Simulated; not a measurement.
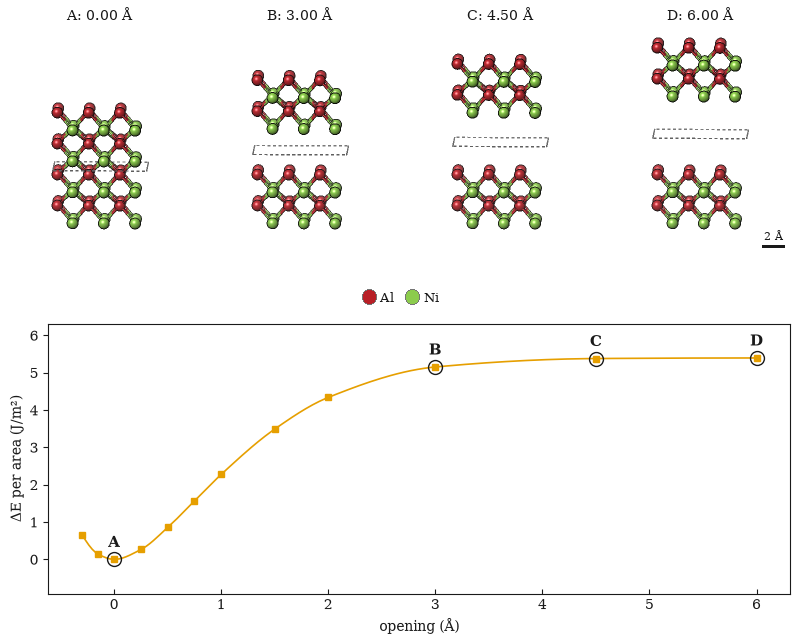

Crystalline AlNi (Pm-3m): the crystal is pulled apart rigidly along the normal of the (1 0 0) plane of the conventional cell, at a cut between a plane of Al below and one of Ni above, 1.43 Å apart. One cut stands in each cell, which starts 8.6 Å high; nothing is relaxed, and the dashed outline marks the cut. The lettered frames are marked on the plot. A ball-and-stick model of the layers on both sides of the cut, seen from the side, nearly along the cut plane.

These are results of an electronic-structure code, DFT PBEsol, scalar-relativistic, plane waves, PAW, not measurements. (plane-wave cutoff 420 eV; k-point mesh 20 × 20 × 7; occupations gaussian; smearing width 0.15 eV; no spin polarisation). Energies (free energies at the smearing named) are counted from the relaxed crystal.

Describe the profile.

At the widest opening, 6.00 Å, the energy has risen by 5.40 J/m², where the curve has levelled off: this is the ideal work of separation, the sum of the two unrelaxed surface energies of a slab 8.6 Å thick. The steepest rise lies between 0.75 Å and 1.00 Å, with a mean traction of about 28 GPa. Pressing the cut together by 0.30 Å costs 0.66 J/m².

Limits of the set-up: an element that often carries a moment was run without spin polarisation.

Timing: 12 of the runs behind this (PBEsol single point; inputs of 6 atoms) took 14 to 43 s of wall time each (median 24 s), on 2 threads of Intel Xeon Platinum 8375C (Ice Lake). Launch command: `dft run input.yaml --threads 2 --pin off --max-ram 5120MiB --backend cpu --events-out ev --progress --plain --runs-dir out`. The hosts were shared with other jobs. The program was a development build.
